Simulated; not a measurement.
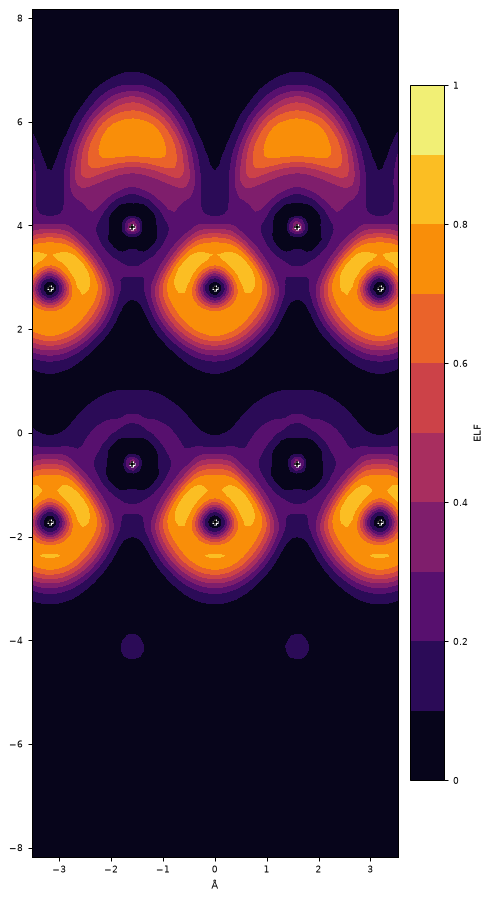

The electron localisation function on a plane through atoms (crosses mark nuclei in the plane).

The calculation used DFT PBEsol, scalar-relativistic, plane waves, PAW.

Candidates:
A. Cu3Sn, a = 5.45 Å, b = 5.45 Å, c = 4.29 Å, α = 90.00°, β = 90.00°, γ = 120.00°. Space group P-3m1; a structure from a database of computed crystals, not necessarily the ambient phase; not relaxed (largest force 1.3 eV/Å); computed pressure about 2 GPa in this cell; computed without spin polarisation.
B. HfN, a = 4.50 Å, b = 4.50 Å, c = 4.50 Å, α = 90.00°, β = 90.00°, γ = 90.00°. Space group Fm-3m; computed without spin polarisation.
C. GaN (slab), a = 3.18 Å, b = 3.18 Å, c = 24.87 Å, α = 90.00°, β = 90.00°, γ = 90.00°. Relaxed with some atoms held in place (force components of up to 1.8 eV/Å remain on those).

Question: Which system is this?

Answer: Candidate C: GaN on the (010) plane of the calculation cell, a cut from vacuum to vacuum, which holds N and Ga. Ga–N (1.95 Å): the ELF peaks at about 0.85 in the valence shell of N, 0.7 Å from its nucleus, and is about 0.50 at the midpoint. Ga–N (1.98 Å): the ELF peaks at about 0.85 in the valence shell of N, 0.7 Å from its nucleus, and is about 0.45 at the midpoint.

Wall times: PBEsol cell relaxation (2 atoms), 10 s on 2 threads of Intel Xeon Platinum 8488C (Sapphire Rapids); PBEsol single point (8 atoms), 27 s on 2 threads of Intel Xeon 6975P-C (Granite Rapids); PBEsol relaxation (8 atoms), 28 s on 2 threads of Intel Xeon 6975P-C (Granite Rapids). This isn't a like-for-like benchmark. The hosts were shared with other jobs. The program was a development build.
